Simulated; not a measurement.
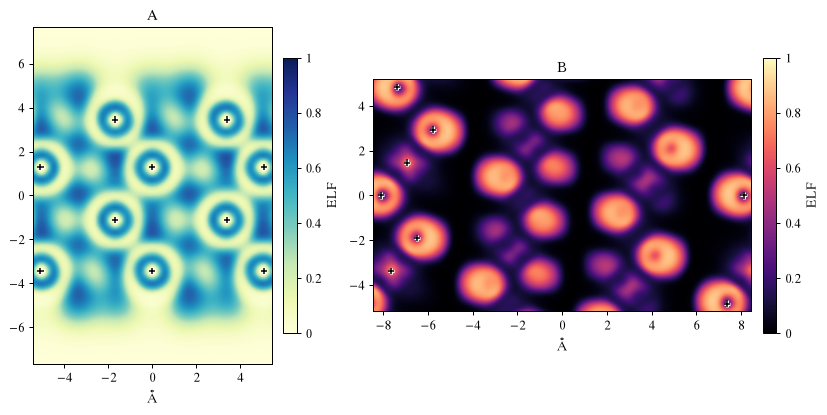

The electron localisation function of 2 systems, each on a plane through atoms (crosses mark nuclei in the plane).

Level of theory: DFT PBE, scalar-relativistic, plane waves, PAW.

System 1: Ti (slab), the (110) plane of the calculation cell, a cut from vacuum to vacuum. Relaxed with some atoms held in place (force components of up to 0.6 eV/Å remain on those); computed without spin polarisation.

```
Ti
1.0
     5.87692    0.00000    0.00000
    -2.93846    5.08956    0.00000
     0.00000    0.00000   23.97595
Ti
16
Direct
  0.33333 0.16667 0.35452
  0.33333 0.66667 0.35452
  0.83333 0.16667 0.35452
  0.83333 0.66667 0.35452
  0.16667 0.33333 0.45151
  0.16667 0.83333 0.45151
  0.66667 0.33333 0.45151
  0.66667 0.83333 0.45151
  0.33333 0.16667 0.55234
  0.33333 0.66667 0.55234
  0.83333 0.16667 0.55234
  0.83333 0.66667 0.55234
  0.16667 0.33333 0.64255
  0.16667 0.83333 0.64255
  0.66667 0.33333 0.64255
  0.66667 0.83333 0.64255
```

System 2: NiO2, the (111) plane of the standardised cell. Space group C2/m; computed without spin polarisation.

```
CELL_PARAMETERS angstrom
2.44333 1.41067 -0.00154
-2.44333 1.41067 0.00154
0.04418 0.00000 15.97205
ATOMIC_POSITIONS crystal
Ni 0.00000 0.00000 0.00000
Ni 0.66667 0.33333 0.33333
Ni 0.33333 0.66667 0.66667
O 0.66625 0.33375 0.05897
O 0.33292 0.66708 0.39230
O 0.99959 0.00041 0.72563
O 0.00041 0.99959 0.27437
O 0.66708 0.33292 0.60770
O 0.33375 0.66625 0.94103
```

Q: Match each panel to its system.

A: Panel A is system 1, Ti: the plane holds Ti. Ti–Ti (2.75 Å): the ELF is about 0.20 at the midpoint: no shared electron pair shows on this line. Panel B is system 2, NiO2: the plane holds Ni and O. Ni–O (1.88 Å): the ELF peaks at about 0.85 in the valence shell of O, 0.6 Å from its nucleus, and is about 0.30 at the midpoint.

Wall-clock times: PBE cell relaxation (3 atoms), 61 s on 4 threads of Arm Neoverse V1; PBE relaxation (16 atoms), 81 s on 4 threads of Arm Neoverse V2. Launch command: `dft run input.yaml --threads 4 --pin off --max-ram 10240MiB --backend cpu --events-out ev --progress --plain --runs-dir out`. The times give a sense of scale, and aren't a controlled comparison. The hosts were shared with other jobs. The program was a development build.
